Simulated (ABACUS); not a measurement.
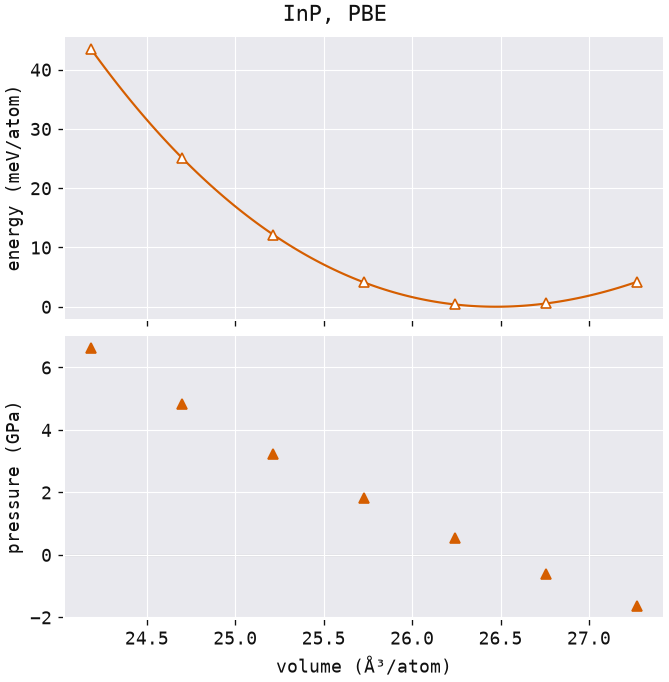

**Figure.** Energy and pressure against volume for InP, space group P6_3mc (No. 186).

A third-order Birch–Murnaghan fit gives V0 = 26.47 Å³/atom, B0 = 59.3 GPa and B′ = 4.7. The energy is 43.47 meV/atom at volume 24.18 Å³/atom and 4.20 meV/atom at 27.27 Å³/atom; the lowest computed point is at volume 26.24 Å³/atom (0.38 meV/atom), and no other minimum shows. The pressure falls from 6.61 GPa at volume 24.18 Å³/atom to −1.64 GPa at 27.27 Å³/atom, and changes sign near 26.48 Å³/atom.

Computed with ABACUS 3.10.1: DFT in plane waves or numerical atomic orbitals with pseudopotentials, no spin polarisation; energies at scaled volumes of the given cell, shape and fractions fixed, counted from the fit's minimum, third-order Birch-Murnaghan fit. Level: PBE.

- k mesh: 7×7×4
- occupations: Fermi–Dirac
- smearing width: 0.05 eV
- potentials: PseudoDojo NC SR 0.4.1 PBE standard
- wave cutoff: 966 eV
- density cutoff: 3864 eV
- program settings: basis pw

Cell as given: a = 4.168 Å, b = 4.168 Å, c = 6.840 Å, α = 90.00°, β = 90.00°, γ = 120.00°; 4 atoms.

Keep in mind: the atomic fractions, and in a volume scan the shape, are frozen while scaling, which makes layered, chain and framework solids too stiff.

Cost: 8 timed runs behind this (PBE equation of state; inputs of 4 atoms) took 17 s to 2.3 min of wall time each (median 18 s), on 4 MPI ranks of Intel Xeon Platinum 8488C (Sapphire Rapids). Launch command: `OMP_NUM_THREADS=1 mpirun -np 4 abacus > log`. The hosts were shared with other jobs, which can slow a run.
